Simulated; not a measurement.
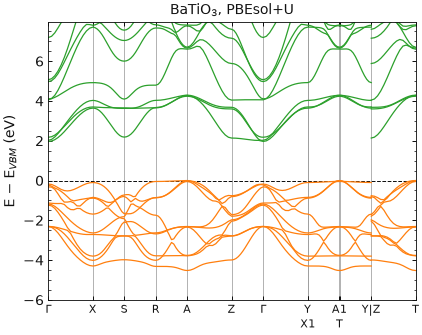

Describe the figure.

Band structure of BaTiO3, space group Amm2 (No. 38), 5 atoms in the primitive cell (a = 3.99 Å, b = 4.02 Å, c = 4.02 Å, α = 89.83°, β = 90.00°, γ = 90.00°). PBEsol, Ti d U = 1 eV, built-in PAW, no spin polarisation, no spin-orbit coupling, 7×7×7 k mesh, 420 eV cutoff, Fermi-Dirac smearing of 0.05 eV. Energies are counted from the top of the valence band.

The bands leave a gap. The gap along this path is 1.96 eV and indirect, from the valence-band top at A to the conduction-band bottom at Γ; the smallest direct gap is 2.14 eV, at Γ. At R the top valence band lies only 0.05 eV lower. The top valence level at A is a single band, not degenerate (spin aside). The next level lies only 0.01 eV lower. The top valence band spans 1.0 eV and the lowest conduction band 2.3 eV. The direct gaps are 2.91 eV at S, 4.24 eV at A1 and 3.70 eV at R.

The PAW data sets were made with another functional. The cell is at −4 GPa in this functional. In reduced coordinates of the cell that was run, X is (0, 0.499, −0.499), S is (0, 0, −0.5), R is (−0.5, 0, −0.5), A is (−0.5, 0.499, −0.499), Z is (−0.5, 0, 0), Y is (0, −0.5, −0.5), X1 is (0, −0.499, −0.501), A1 is (−0.5, −0.499, −0.501) and T is (−0.5, −0.5, −0.5).

The PBEsol+U band structure behind this (5 atoms in its input) took 22 s of wall time on 2 threads of Arm Neoverse V1, with a peak memory of 0.56 GiB. Command: `dft run input.yaml --threads 2 --pin off --max-ram 5632MiB --backend cpu --events-out ev --progress --plain --runs-dir out`. The host was shared, so the time is rough. The program was a development build.
